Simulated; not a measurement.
This input was run:

```yaml
crystal:
  lattice:
    - [5.0690738885, 0.0, 0.0]
    - [-2.5345369442, 4.3899467611, 0.0]
    - [0.0, 0.0, 8.55848854]
  atoms:
    - { symbol: Si, position: [0.3333333333, 0.6666666667, 0.4371258] }
    - { symbol: Si, position: [0.3333333333, 0.6666666667, 0.0628742] }
    - { symbol: Si, position: [0.6666666667, 0.3333333333, 0.5628742] }
    - { symbol: Si, position: [0.6666666667, 0.3333333333, 0.9371258] }
    - { symbol: O, position: [0.421258745, 0.0, 0.0] }
    - { symbol: O, position: [0.3333333333, 0.6666666667, 0.25] }
    - { symbol: O, position: [0.6666666667, 0.3333333333, 0.75] }
    - { symbol: O, position: [0.0, 0.578741255, 0.5] }
    - { symbol: O, position: [0.578741255, 0.578741255, 0.0] }
    - { symbol: O, position: [0.578741255, 0.0, 0.5] }
    - { symbol: O, position: [0.421258745, 0.421258745, 0.5] }
    - { symbol: O, position: [0.0, 0.421258745, 0.0] }
kpoints:
  mp_grid: { grid: [6, 6, 3] }
  band_path:
    path:
      - [0.0, 0.0, 0.0]
      - [0.5, 0.0, 0.0]
      - [0.3333333333, 0.3333333333, 0.0]
      - [0.0, 0.0, 0.0]
      - [0.0, 0.0, 0.5]
      - [0.5, 0.0, 0.5]
      - [0.3333333333, 0.3333333333, 0.5]
      - [0.0, 0.0, 0.5]
    npoints: 10
scf:
  occupations: { method: fermi_dirac, width: 0.05 }
hamiltonian:
  xc: r2scan
  pseudopotentials: { kind: all_electron, lapw: { basis_error: 0.002 } }
output:
  forces: true
  stress: true
  eigenvalues: true
```

System: SiO₂, space group P6_322, 12 atoms in the cell.

Computed with an electronic-structure code: r2SCAN, all-electron LAPW, no spin polarisation, no spin-orbit coupling, 6×6×3 k mesh.

What will the band structure look like? The path is Γ–M–K–Γ–A–L–H–A.

The bands leave a gap. The gap along this path is 6.17 eV, from the valence-band top between Γ and A to the conduction-band bottom at Γ; the smallest direct gap, between Γ and A, is only slightly larger at 6.20 eV. At M the top valence band lies only 0.04 eV lower. The top valence band spans 0.6 eV and the lowest conduction band 3.2 eV. The direct gaps are 8.57 eV at M, 9.36 eV at L and 9.45 eV at K.

LDA, GGA and most meta-GGA functionals understate gaps. The usual form of SiO2 is α-quartz.

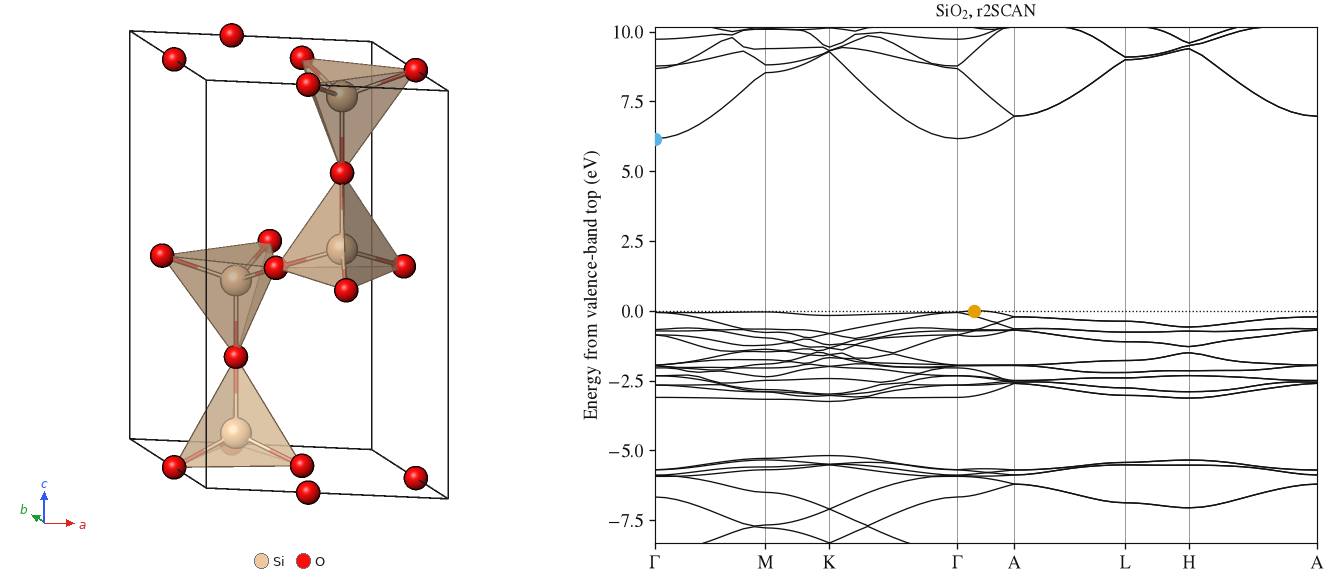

Band structure, beside the structure. Energies are counted from the top of the valence band. The path runs straight from each named point to the next.

Time and hardware: a run of the r2SCAN band structure behind this (12 atoms in its input) took 33 s of wall time on 8 threads of AMD EPYC 9R45 (Zen 5), with a peak memory of 2.1 GiB. Launch command: `dft run input.yaml --threads 8 --pin off --max-ram 24576MiB --backend cpu --events-out ev --progress --plain --runs-dir out`. The host was shared, so the time is rough. The program was a development build.
